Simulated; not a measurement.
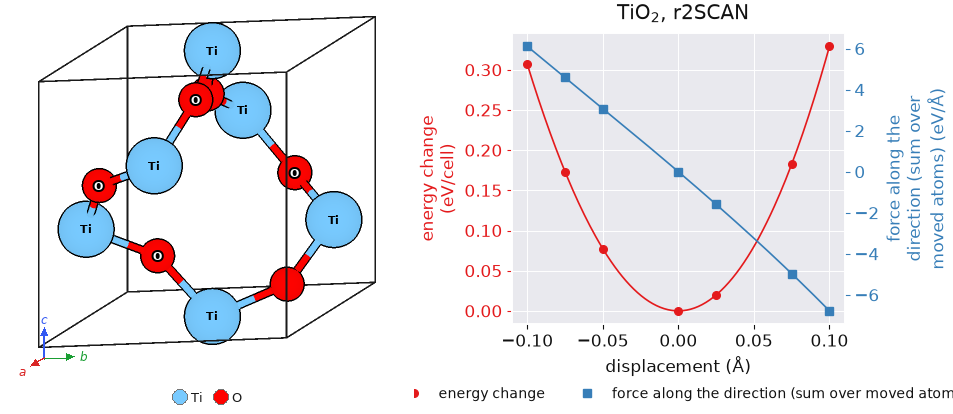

Plotted: energy change and force along the direction (sum over moved atoms) against displacement for TiO₂, space group P3_121 (No. 152). The cell is drawn beside the plot.

The given structure:
```yaml
crystal:
  lattice:
    - [5.56199, 0.00000, 0.00000]
    - [-2.78099, 4.81682, 0.00000]
    - [0.00000, 0.00000, 6.06023]
  atoms:
    - { symbol: Ti, position: [0.46617, 0.00000, 0.33333] }
    - { symbol: Ti, position: [0.00000, 0.46617, 0.66667] }
    - { symbol: Ti, position: [0.53383, 0.53383, 0.00000] }
    - { symbol: O, position: [0.41894, 0.27174, 0.21360] }
    - { symbol: O, position: [0.72826, 0.14720, 0.54693] }
    - { symbol: O, position: [0.85280, 0.58106, 0.88027] }
    - { symbol: O, position: [0.27174, 0.41894, 0.78640] }
    - { symbol: O, position: [0.14720, 0.72826, 0.45307] }
    - { symbol: O, position: [0.58106, 0.85280, 0.11973] }
```

How it was computed, with an electronic-structure code: all atoms of one element of a crystal moved along a line, all else fixed, by plane-wave density functional theory with PAW datasets, free energies less that of the undisturbed cell; scalar-relativistic. Level: r2SCAN, no spin polarisation.

wave cutoff 500 eV; k mesh 6×6×4; occupations Gaussian; smearing width 0.05 eV; k shift (0, 0, 0) (mesh steps); start relaxed; moved element O; direction (0.7071, −0.7071, 0) (Cartesian unit vector).

> Does the undistorted structure sit at the bottom of the curve?

Yes: the energy rises on both sides of the starting structure, which is therefore a minimum along this path.

> How does the force along the direction (sum over moved atoms) vary with displacement?

It falls from 6.1 eV/Å at displacement −0.100 Å to −6.8 eV/Å at 0.100 Å, and changes sign near 0.000 Å.

> What does the calculation give for the harmonic force constant k (E = k x²/2 near the start)?

62.8 eV/Å².

Time and hardware: 7 of the runs behind this (r2SCAN single point; inputs of 9 atoms) needed 4.6 to 94 s of wall time each (median 93 s), on 2 threads of AMD EPYC 9R45 (Zen 5) or Arm Neoverse N1. Launch command: `dft run input.yaml --threads 2 --pin off --max-ram 5120MiB --backend cpu --events-out ev --progress --plain --runs-dir out`. The hosts were shared, and the program was a development build.
